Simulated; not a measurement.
# Calculations on SiO2

**1. Relaxation**

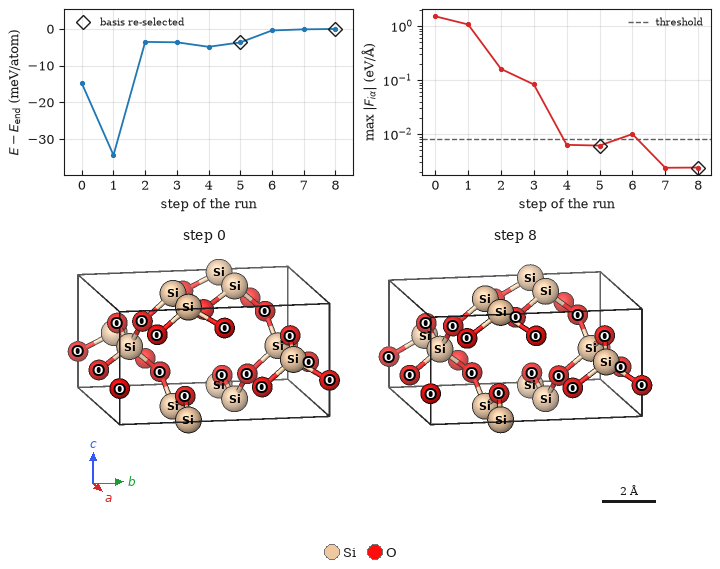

First and last geometry of a relaxation of solid SiO2 (set up in Ama2), with the history of the run. The picture is a ball-and-stick view of the conventional cell (2 times the calculation's cell), seen slightly off an axis. Lengths and directions refer to the drawn axes.

Case: relaxed at 20 GPa.

Theory: DFT PBE, scalar-relativistic, plane waves, PAW.

Input
```yaml
crystal:
  lattice:
    - [7.6742495233, 0.0, 0.0]
    - [0.0, 4.0572872106, 2.1731060666]
    - [0.0, -4.0572872106, 2.1731060666]
  atoms:
    - { symbol: Si, position: [0.9356723147, 0.6643273843, 0.3452876854] }
    - { symbol: Si, position: [0.4356723147, 0.3452876854, 0.6643273843] }
    - { symbol: Si, position: [0.5643276853, 0.6643273843, 0.3452876854] }
    - { symbol: Si, position: [0.0643276853, 0.3452876854, 0.6643273843] }
    - { symbol: O, position: [0.0, 0.6801026942, 0.6801026942] }
    - { symbol: O, position: [0.5711569408, 0.0470471408, 0.434507529] }
    - { symbol: O, position: [0.25, 0.2180076391, 0.4934524835] }
    - { symbol: O, position: [0.4288430592, 0.434507529, 0.0470471408] }
    - { symbol: O, position: [0.75, 0.4934524835, 0.2180076391] }
    - { symbol: O, position: [0.0711569408, 0.434507529, 0.0470471408] }
    - { symbol: O, position: [0.5, 0.6801026942, 0.6801026942] }
    - { symbol: O, position: [0.9288430592, 0.0470471408, 0.434507529] }
basis:
  ecutwfc: 420
kpoints:
  mp_grid: { grid: [4, 6, 6] }
hamiltonian:
  xc: pbe
scf:
  occupations: { method: gaussian, width: 0.02 }
output:
  forces: true
  stress: true
  eigenvalues: true
relax:
  adjacent_minimum: "off"
  f_tol: 0.008
  max_steps: 50
  cell: { stress_tol: 0.08, p_target: 20.0 }
```

Launched with:
```bash
dft run input.yaml --threads 2 --pin off --max-ram 5120MiB --backend cpu --events-out ev --progress --plain --runs-dir out
```

Question: What do the curves and the structures tell?

Answer: It converged. The energy rises by 14.8 meV per atom in 6 accepted moves (8 points after the start). With the target pressure of 20 GPa, the enthalpy E + pV changes by −45.0 meV per atom. Largest force component: 1.5 eV/Å at the start, 0.0024 eV/Å at the end. The pressure goes from 29.88 to 19.99 GPa. At 2 points the geometry stayed and the basis and grid were re-selected for the new cell (energy shift of 1.2 meV per atom at most each time). The largest moves relative to the cell, 0.16 Å, are those of O7 and O9. O9 goes along [0 1 3]. By element the largest moves are O 0.16 Å, Si 0.03 Å. The volume changes by −4.2 %, with a 7.674 → 7.668 Å (−0.1 %), b 8.115 → 8.171 Å (+0.7 %), c 4.346 → 4.136 Å (−4.8 %). Near-neighbour distances that change, for instance: Si1–O9 1.575 → 1.612 Å, Si1–O5 1.581 → 1.616 Å, Si1–O10 1.573 → 1.606 Å. Bond angles that change, for instance: Si2–O7–Si4 129.5° → 122.0°, Si2–O6–Si3 126.0° → 119.3°, Si1–O5–Si4 122.4° → 115.9°. The space group stays Ama2 (No. 40).

**2. Relaxation**

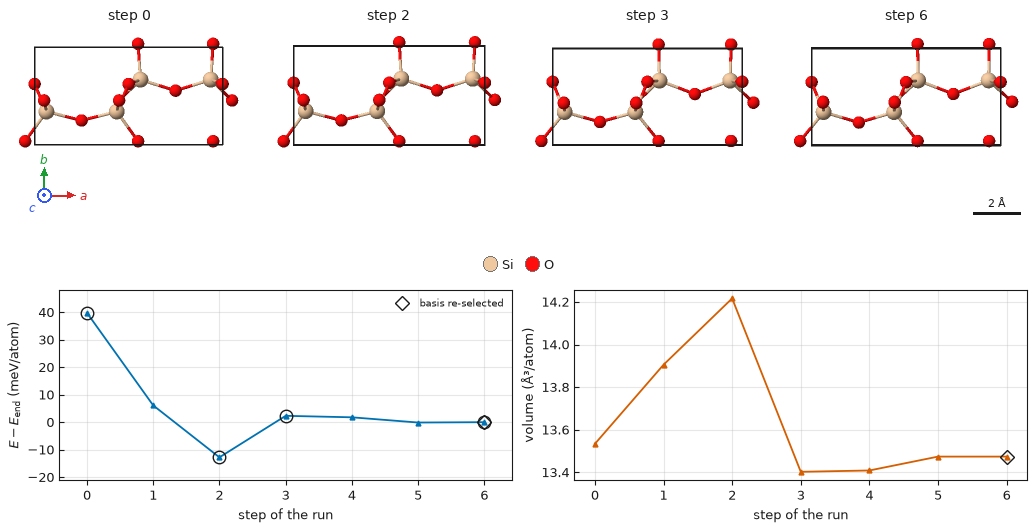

Frames of a relaxation of crystalline SiO₂ (set up in Ama2), marked on the history of the run. A ball-and-stick model of the cell of the calculation, seen along the c axis.

Case: relaxed at 5 GPa.

These are results of an electronic-structure code, DFT PBE, scalar-relativistic, plane waves, PAW, not measurements. (plane-wave cutoff 420 eV; k-point mesh 4 × 6 × 6; occupations gaussian; smearing width 0.02 eV; target pressure 5 GPa; no spin polarisation; cell and atoms relaxed; force threshold 0.008 eV/Å; at most 50 steps)

> What happens along the run?

The largest moves relative to the cell, 0.13 Å, are those of O atoms. Largest moves by element: O 0.13 Å, Si 0.01 Å. The volume changes by −0.4 %, with a 8.020 → 8.064 Å (+0.5 %), b = c 4.871 → 4.869 Å (−0.1 %), α 121.4° → 122.2°. Some distances before and after: O–Si 1.584 → 1.626 Å. Bond angles that change, for instance: Si–O–Si 137.9° → 129.7°, Si–O–Si 140.6° → 133.0°, Si–O–Si 143.5° → 136.4°. The space group stays Ama2 (No. 40). After 5 accepted moves (6 points after the start) the energy has fallen by 39.8 meV per atom. With the target pressure of 5 GPa, the enthalpy E + pV changes by −41.6 meV per atom. The largest force component goes from 1.1 to 0.0052 eV/Å. Pressure: 17.44 GPa at the start and 4.99 GPa at the end. The SCF was repeated once at an unchanged geometry on a basis and grid sized afresh for the cell, which shifted the energy by 0.1 meV per atom at most. The run took 87 s on 2 threads of Arm Neoverse V2, with other jobs on the host, peak memory 0.51 GiB. Energy changes below include the shifts from bases selected anew. From step 0 to 2: O atoms move most (0.02 Å), volume +5.0 %, energy −52.6 meV per atom. From step 2 to 3: O atoms move most (0.13 Å), volume −5.7 %, energy +15.1 meV per atom. From step 3 to 6: O atoms move most (0.04 Å), volume +0.5 %, energy −2.3 meV per atom.

```csv
step,"E − E(0), meV/atom","largest force component, eV/Å","pressure, GPa","volume, Å³/atom",note
0,0.00,1.1345,17.44,13.534,
1,-33.67,0.6881,11.08,13.905,
2,-52.57,0.2479,5.21,14.216,
3,-37.46,0.0739,4.95,13.403,
4,-38.00,0.0313,5.09,13.409,
5,-39.90,0.0054,5.01,13.474,
6,-39.77,0.0052,4.99,13.474,"same geometry, new basis"
```

**3. Series**

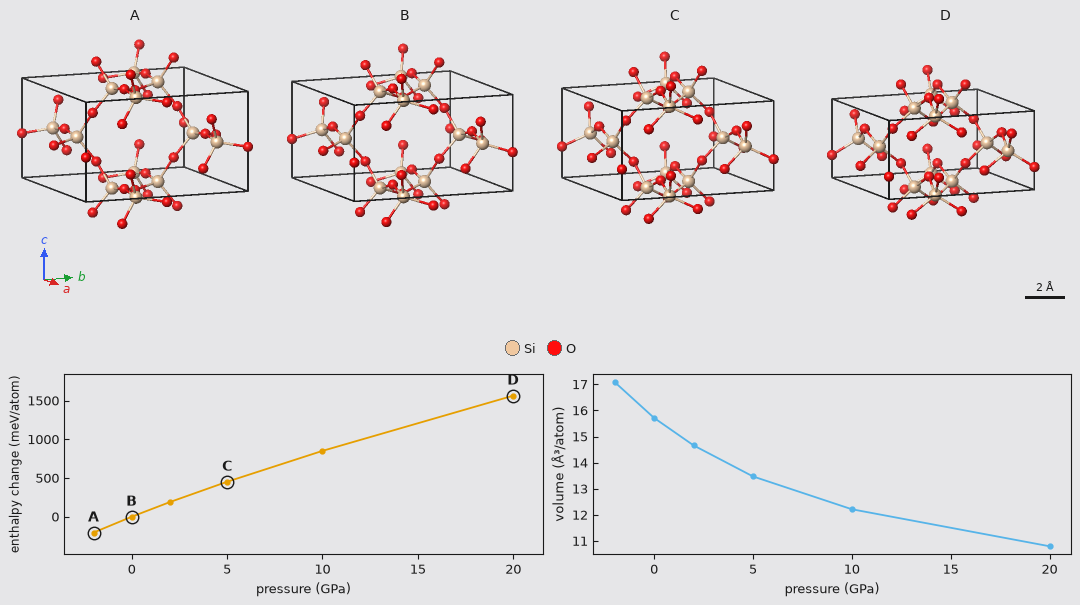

Members of a series of calculations on solid SiO₂ (set up in Ama2), marked on the first curve. The picture is a ball-and-stick view of the conventional cell (2 times the calculation's cell), seen slightly off an axis. Lengths and directions refer to the drawn axes.

The calculation used DFT PBE, scalar-relativistic, plane waves, PAW. (plane-wave cutoff 420 eV; k-point mesh 4 × 6 × 6; occupations gaussian; smearing width 0.02 eV; no spin polarisation)

How does the crystal respond to pressure?

The structure is relaxed at several pressures. A (pressure −2.0 GPa): enthalpy change −205 meV/atom, volume 17.09 Å³ per atom. B (pressure 0.0 GPa): enthalpy change 0.0 meV/atom, volume 15.71 Å³ per atom. C (pressure 5.0 GPa): enthalpy change 452 meV/atom, volume 13.47 Å³ per atom. D (pressure 20.0 GPa): enthalpy change 1564 meV/atom, volume 10.80 Å³ per atom. The rest compares A with D. The volume changes by −36.8 %, with a 8.601 → 7.668 Å (−10.8 %), b 9.103 → 8.171 Å (−10.2 %), c 5.239 → 4.136 Å (−21.0 %). Among the bonded contacts that change: O–Si 1.626 → 1.606 to 1.616 Å.
